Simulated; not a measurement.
Run report: C12H (charge +1), single-point calculation

- system: C12H (defect cell, 13 atoms in the cell, total charge +1)
- method: DFT LDA, scalar-relativistic, plane waves, PAW, PAW set soft_1, no spin polarisation

The structure derives from an entry of the Crystallography Open Database. Figures and captions count atoms from 1; the log counts them from 0 in places.

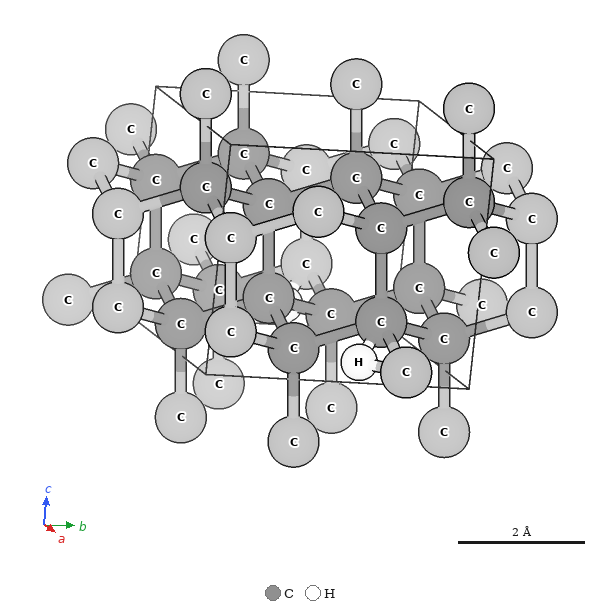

Figure 1. The input geometry (ball-and-stick view of the cell of the calculation, seen slightly off an axis; neighbours outside the cell are drawn fainter).

**Key numbers**

- outcome: converged
- electrons treated: 48
- free energy: −2940.0588 eV
- Fermi energy: 15.560 eV
- gap on the k-point mesh: 3.41 eV
- pressure: 35.82 GPa
- largest force (length of the vector): 15.957 eV/Å
- hardware: 4 threads of AMD EPYC (Zen 5), 32 GiB of memory available, shared host
- wall time: 3.6 s (CPU time 14 s)
- peak memory: 0.55 GiB

**Notes**

Warnings of the run: the PAW datasets were made with another functional.

**Input file**
```yaml
crystal:
  lattice:
    - [1.765748987, -3.531497974, -1.765748987]
    - [3.531497974, -1.765748987, 1.765748987]
    - [-1.765748987, -3.531497974, 1.765748987]
  atoms:
    - { symbol: C, position: [0.25, 1.0, 0.25] }
    - { symbol: C, position: [0.0833333333, 0.3333333333, 0.75] }
    - { symbol: C, position: [0.9166666667, 0.6666666667, 0.25] }
    - { symbol: C, position: [0.75, 1.0, 0.75] }
    - { symbol: C, position: [0.5833333333, 0.3333333333, 0.25] }
    - { symbol: C, position: [0.4166666667, 0.6666666667, 0.75] }
    - { symbol: C, position: [0.9583333333, 0.3333333333, 0.125] }
    - { symbol: C, position: [0.7916666667, 0.6666666667, 0.625] }
    - { symbol: C, position: [0.625, 1.0, 0.125] }
    - { symbol: C, position: [0.4583333333, 0.3333333333, 0.625] }
    - { symbol: C, position: [0.2916666667, 0.6666666667, 0.125] }
    - { symbol: C, position: [0.125, 1.0, 0.625] }
    - { symbol: H, position: [1.1527777778, 0.5277777778, 0.125] }
total_charge: 1
basis:
  ecutwfc: 420
kpoints:
  mp_grid: { grid: [6, 6, 6] }
hamiltonian:
  xc: lda
  pseudopotentials: { kind: paw, paw: { folder: soft_1 } }
scf:
  occupations: { method: gaussian, width: 0.05 }
output:
  forces: true
  stress: true
  eigenvalues: true
  write_density: true
  write_potential: true
  elf: true
  volumetric_format: npy
```

Launched with:
```bash
dft run input.yaml --threads 4 --pin off --max-ram 8192MiB --backend cpu --events-out ev --progress --plain --runs-dir out
```

**Log**
```
Warning: [file] the record states the generating functional pbe (its physics header spells it `PBE`), which answers neither for hamiltonian.xc's functional nor for the lda family's — results may be inconsistent (PPs are generated against a specific XC)
Warning: [file] the record states the generating functional pbe (its physics header spells it `PBE`), which answers neither for hamiltonian.xc's functional nor for the lda family's — results may be inconsistent (PPs are generated against a specific XC)
Engine: dft, x86_64-unknown-linux-gnu
Pseudopotentials: kind: paw
Pseudopotential: C, paw, valence charge 4, recommended cutoff 420 eV (normal), [file]
Pseudopotential: H, paw, valence charge 1, recommended cutoff 420 eV (normal), [file]
Functional definition: SPW92
  exchange = slater_x
  correlation = pw_c
Crystal: 13 atoms, lattice volume = 66.064 Å³
Basis set: ecut = 420 eV, 1273 PW (Γ)
Bands: 37, of which v1, the nominal top of the filled ones, is band 24 counted from 1 (23 counted from 0)
Symmetry: 1 space group operations
Space group: P1 (ITA 1), of the structure as read, at distance tolerance 4.0e-5 Å
k-points: 112 of 216 (time reversal used)
Non-local potential: C, projectors of the file, l = 0: 2, l = 1: 2, l = 2: 1
Non-local potential: H, projectors of the file, l = 0: 2, l = 1: 1
PAW form: soft (Blöchl's): semilocal exchange-correlation on the pseudo side does not see the compensation charge
PAW frozen core: C, regenerated for the run's functional, and the local potential with it (the file was generated under x = pbe(κ = 0.804, μ = 0.2195149727645171), c = pbe(β = 0.06672455060314922))
PAW one-centre angular grid: C, 110 points (default); XC on 64 Gauss nodes
PAW one-centre angular grid: H, 110 points (default); XC on 64 Gauss nodes
Initial density: superposition of atomic densities (chi_scale 0.1, normalization cell, long waves kept (reshape's long-wave potential 0.03 eV rms))
Initial wavefunctions: pseudopotential atomic-orbital guess
Functional: x = slater, c = lda
SCF iter   1: F=—  HF=-2945.287265 eV  |F-HF|=—  |Δ(HF+E_count)|=         —  Δρ=1.59e-1  dr2=1.18e1  ethr=3.10e-3  ⟨swp⟩=5.9  Hψ=19146  notcnv=0  defer=147
preconditioner: auto → none  [insulator: Δε(μ)=4.325 eV  Ē_g=17.688 eV  σ=0.050 eV  W_gap=1.00  n_scr=16 (ndim 8)  ℏωp=31.7 eV  f_vac=0.000  D(μ)=0.00/eV (n_scr^D=0)  ε∞_Penn≈4.2]
SCF iter   2: F=—  HF=-2940.634766 eV  |F-HF|=—  |Δ(HF+E_count)|=    4.65e0  Δρ=6.01e-2  dr2=1.49e0  ethr=3.10e-3  ⟨swp⟩=3.0  Hψ=9044  notcnv=0  defer=786
SCF iter   3: F=—  HF=-2940.085824 eV  |F-HF|=—  |Δ(HF+E_count)|=   5.49e-1  Δρ=1.17e-2  dr2=8.88e-2  ethr=3.10e-3  ⟨swp⟩=2.2  Hψ=6715  notcnv=0  defer=786
SCF iter   4: F=—  HF=-2940.059369 eV  |F-HF|=—  |Δ(HF+E_count)|=   2.65e-2  Δρ=4.15e-3  dr2=4.72e-3  ethr=1.85e-4  ⟨swp⟩=2.8  Hψ=6919  notcnv=0  defer=781
SCF iter   5: F=—  HF=-2940.058933 eV  |F-HF|=—  |Δ(HF+E_count)|=   4.35e-4  Δρ=8.48e-4  dr2=4.40e-4  ethr=9.83e-6  ⟨swp⟩=2.3  Hψ=5928  notcnv=0  defer=781
SCF iter   6: F=—  HF=-2940.058818 eV  |F-HF|=—  |Δ(HF+E_count)|=   1.15e-4  Δρ=1.05e-4  dr2=2.99e-6  ethr=9.17e-7  ⟨swp⟩=2.0  Hψ=5524  notcnv=0  defer=781
SCF iter   7: F=—  HF=-2940.058819 eV  |F-HF|=—  |Δ(HF+E_count)|=   7.93e-7  Δρ=4.47e-5  dr2=4.85e-7  ethr=6.23e-9  ⟨swp⟩=2.0  Hψ=6367  notcnv=0  defer=781
SCF iter   8: F=—  HF=-2940.058819 eV  |F-HF|=—  |Δ(HF+E_count)|=   1.23e-7  Δρ=1.45e-5  dr2=1.29e-7  ethr=2.08e-10  ⟨swp⟩=17.2  Hψ=33470  notcnv=0
SCF iter   9: F=-2940.058819 eV  HF=-2940.058819 eV  |F-HF|=6.15e-9  |Δ(HF+E_count)|=   2.39e-8  Δρ=3.64e-6  dr2=8.57e-9  ethr=2.08e-10  ⟨swp⟩=9.0  Hψ=21861  notcnv=0
SCF 1 converged in 9 iterations: F = -2940.058819 eV  dr2 = 8.57e-9
  greatest PAW one-centre occupation: 0.667 electrons in one spin orbital (limit 2), on the C atom at site 2 (counted from 0), in its partial waves of l = 0
```

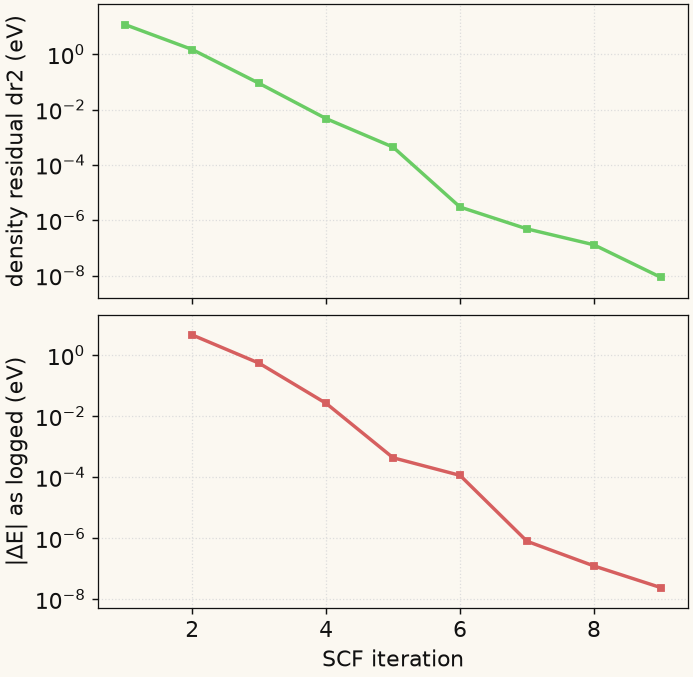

Figure 2. Convergence of the self-consistent field: density residual dr2 and size of the energy change against the SCF iteration. The residual falls at every step.

```
SCF converged after 9 iterations
Free energy (F): -2940.058819 eV
Harris-Foulkes:  -2940.058819 eV  (|F-HF|=6.15e-9)
Internal energy: -2940.058819 eV  (E = F + TS)
E sigma→0 (E₀):  -2940.058819 eV
Fermi energy:    15.559959 eV
--- Per-component energies (eV) ---
  E_band       = 210.812903
  E_kinetic    = 1092.318872
  E_local      = -672.444856  (includes V_loc(G=0)·N_el)
  E_nonlocal   = 287.300124
  E_hartree    = 157.535876
  E_xc         = -571.298321
  E_vxc        = -707.671927  (∫ρ·V_xc dr)
  E_paw        = -1110.956208  (= ΣΔE_a)
  E_vpaw       = -103.759803  (= ΣTr[D̂ρ^β])
  E_aug_tail   = -0.001207  (compensation charges beyond the density's cutoff)
  E_ewald      = -2123.267089
  E_core_change = 0.753990  (= ΣΔE_core)
  E_smearing   = -0.000000  (= −TS)
  E_closure    = -0.000000  (closes the sum)
  E_deformation_potential = 22.691671  (in the stress; not in F)
  Σ components = -2940.058819   (vs F -2940.058819, Δ=0.00e0)
--- Forces (eV/Å), atoms counted from 1 ---
  atom   1  C     -0.64670460    -0.31906562     0.72909323
  atom   2  C      0.21968218     0.26173460    -0.24188365
  atom   3  C     -3.37779452     3.12601817    15.27911276
  atom   4  C      0.28632395     0.20523188    -0.24866736
  atom   5  C     -0.42077173    -0.87964728     0.14141435
  atom   6  C      0.77963877     0.66761228    -0.56530932
  atom   7  C     -1.47372133     2.04071659    -0.72021702
  atom   8  C     -0.34041637    -0.80860721    -0.01784420
  atom   9  C      0.46788515     0.40774505    -0.90817454
  atom  10  C     -0.12413567    -0.07040058     0.02756351
  atom  11  C      6.26231791    -5.99639235    -1.85330947
  atom  12  C     -0.24627155    -0.12870088     0.27604895
  atom  13  H     -1.38601283     1.49377405   -11.89784059
  max |Σ_I F_I| component: 1.94e-5 eV/Å
--- Stress (GPa, compression-positive) ---
       30.980261     -11.400920      -5.545201
      -11.400920      30.873103       5.960698
       -5.545201       5.960697      45.597810
  P = ⅓ Tr σ = 35.8171 GPa (358.171 kbar)
--- Band table (eV; the first three rows and the last of 112) ---
  k-point 0: bands = ["-9.1715", "-4.3504", "-1.2514", "-0.5549", "-0.2464", "0.0277", "0.1454", "0.9448", "2.1079", "2.5721", "3.0130", "3.6344", "4.1497", "5.6587", "6.0308", "7.4109", "7.8172", "8.2067", "9.2293", "10.5002", "10.7400", "13.5760", "13.7480", "13.8540", "18.2342", "18.9026", "19.1917", "19.8512", "20.4258", "21.7278", "22.2630", "22.4462", "22.6562", "22.9694", "23.7102", "24.2497", "25.8920"]
  k-point 1: bands = ["-9.0441", "-4.6521", "-2.1132", "-0.5794", "-0.1437", "-0.0023", "0.9486", "1.7764", "2.1989", "2.3320", "2.6032", "4.0609", "4.6987", "5.2705", "5.3946", "7.6486", "8.2913", "8.5043", "8.6961", "10.5667", "10.8435", "12.4867", "13.3602", "13.4779", "18.6250", "19.3847", "19.8209", "20.4613", "21.0039", "21.0657", "21.3945", "21.8940", "22.2845", "22.8992", "25.3309", "25.5527", "25.7130"]
  k-point 2: bands = ["-8.7310", "-5.3764", "-2.6847", "-0.6097", "-0.0974", "0.0516", "1.2440", "1.8989", "2.2429", "2.9098", "3.5988", "4.0851", "4.3985", "5.4730", "6.0224", "7.2767", "7.9109", "8.7592", "9.0499", "9.9569", "10.8066", "11.1368", "12.7704", "12.8334", "19.1340", "19.9930", "20.2533", "20.3951", "21.0217", "21.9805", "22.1745", "22.2949", "22.6450", "22.7302", "23.7602", "24.2189", "26.0384"]
  k-point 111: bands = ["-7.9761", "-5.0378", "-3.5186", "-2.8200", "-2.1262", "-0.1783", "0.5306", "1.0895", "3.5012", "5.0473", "5.4374", "6.1323", "6.4613", "6.5625", "7.2153", "7.3366", "8.5344", "8.8548", "9.2336", "10.0912", "10.2562", "10.4804", "10.9480", "10.9704", "17.3897", "18.5813", "19.2385", "20.0036", "20.9737", "21.3413", "21.8754", "22.2611", "23.0659", "23.2256", "23.7302", "24.5134", "24.6355"]
```

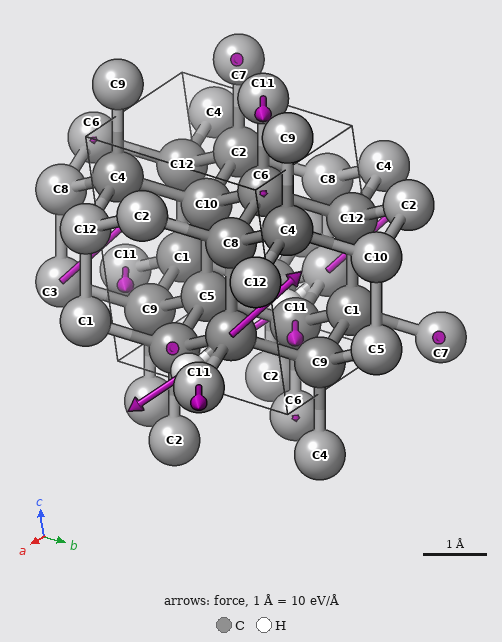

Figure 3. Forces on the atoms as pink arrows (ball-and-stick view of the cell of the calculation, seen slightly off an axis; neighbours outside the cell are drawn fainter; atoms are numbered from 1 in the order of the input); the smallest are left out. The largest act on C3 (15.96 eV/Å); H13 (12.07 eV/Å); C11 (8.87 eV/Å). The geometry is not a stationary point of this energy.

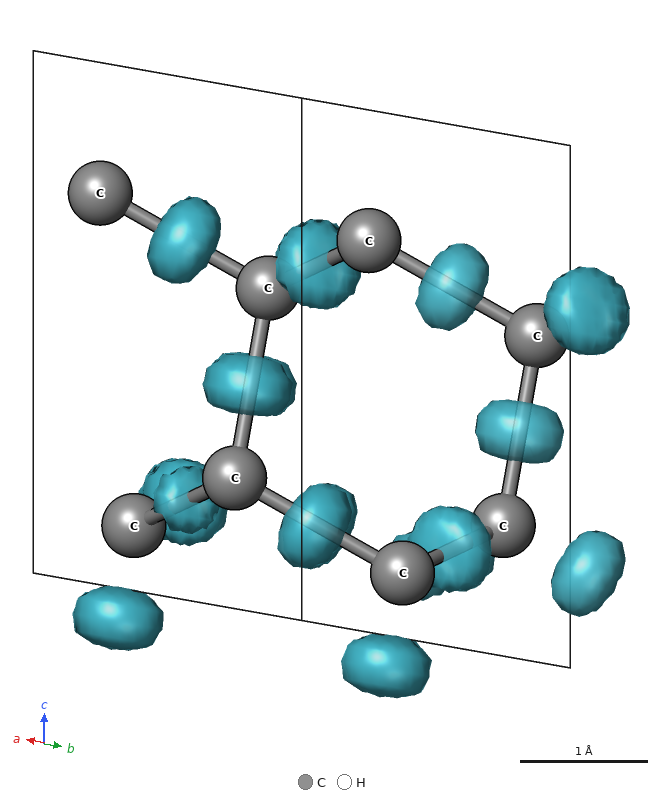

Figure 4. Isosurface of the ELF at 0.85 (cyan), seen along [110]. Only the valence region is drawn (cores and ρ < 0.01 e/Å³ removed). Sticks mark near contacts. The outline is the calculation cell. The ELF exceeds this value in 23 regions between bonded C–C atoms (shared pairs) and one region around a hydrogen nucleus, counted in one cell of 13 atoms. The plotted fields are those of the smooth pseudo-waves, so they aren't physical inside the PAW spheres.

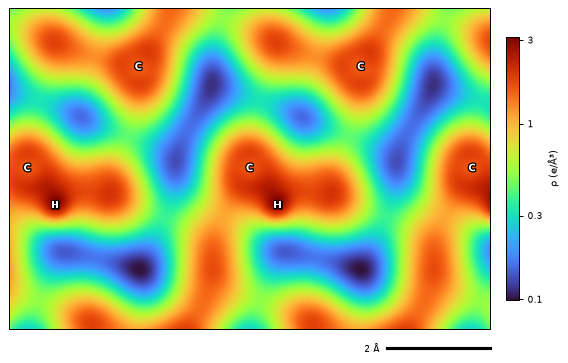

Figure 5. Valence electron density on the (011̄) plane of the calculation cell. C–H (0.91 Å): ρ at the midpoint is about 2.4 e/Å³. Away from the nuclei the density in this plane falls to 0.1 e/Å³ at its lowest.
